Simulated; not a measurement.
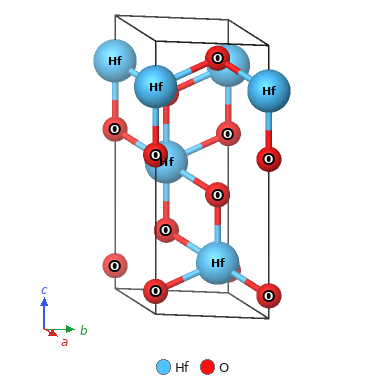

System: HfO₂, space group Fm-3m (No. 225). The picture shows the cell.

Starting cell:
```
CELL_PARAMETERS angstrom
2.52916 -2.52916 0.00000
2.52916 0.00000 -2.52916
5.05832 5.05832 5.05832
ATOMIC_POSITIONS crystal
Hf 0.00000 0.00000 0.83335
Hf 0.33333 0.33333 0.50002
Hf 0.66667 0.66667 0.16668
O 0.66667 0.66667 0.41668
O 0.00000 0.00000 0.08335
O 0.33333 0.33333 0.75002
O 0.66667 0.66667 0.91668
O 0.00000 0.00000 0.58335
O 0.33333 0.33333 0.25002
```

Computed with an electronic-structure code: rigid opening of a crystal across a plane by lengthening cell vector c along the normal, one cut a cell, unrelaxed, by plane-wave density functional theory with PAW datasets, free energies less that of the undisturbed cell; scalar-relativistic. Level: r2SCAN, no spin polarisation.

- wave cutoff: 500 eV
- k mesh: 7×7×3
- occupations: Gaussian
- smearing width: 0.05 eV
- k shift: (0, 0, 0) (mesh steps)
- start: relaxed
- height of the cut: 0 (fraction of cell vector c)

Describe the result: the separation energy and traction against opening. The opening takes the values −0.30, −0.15, 0.00, 0.25, 0.50, 0.75, 1.00, 1.50, 2.00, 3.00, 4.50, 6.00 Å.

The energy levels off at about 2300 mJ/m², the work of separating the two rigid halves, or 1150 mJ/m² for each new face on average. The energy rises on both sides of the starting structure, which is therefore the lowest of these points. The separation energy is 1419.2 mJ/m² at opening −0.30 Å and 2303.5 mJ/m² at 6.00 Å; the lowest computed point is at opening 0.00 Å (0.0 mJ/m²), and no other minimum shows. The traction goes from −124 GPa at opening −0.30 Å to 0 GPa at 6.00 Å, not monotonically, with a high of 21 GPa at 0.25 Å. The greatest sampled traction is 20.9 GPa.

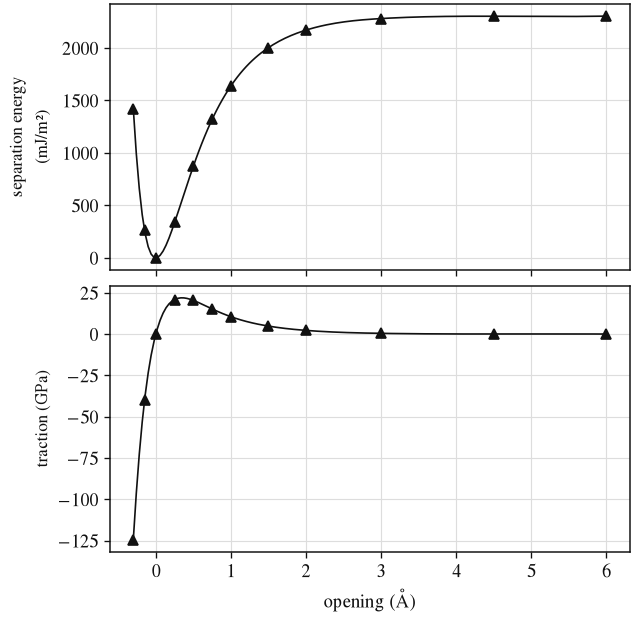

Keep in mind: odd k mesh can miss points on the zone edge.

Time and hardware: 12 of the runs behind this (r2SCAN single point; inputs of 9 atoms) took 11 to 18 s of wall time each (median 14 s), on 2 threads of Intel Xeon at 2.7 GHz. Launch command: `dft run input.yaml --threads 2 --pin off --max-ram 5120MiB --backend cpu --events-out ev --progress --plain --runs-dir out`. The hosts were shared, and the program was a development build.
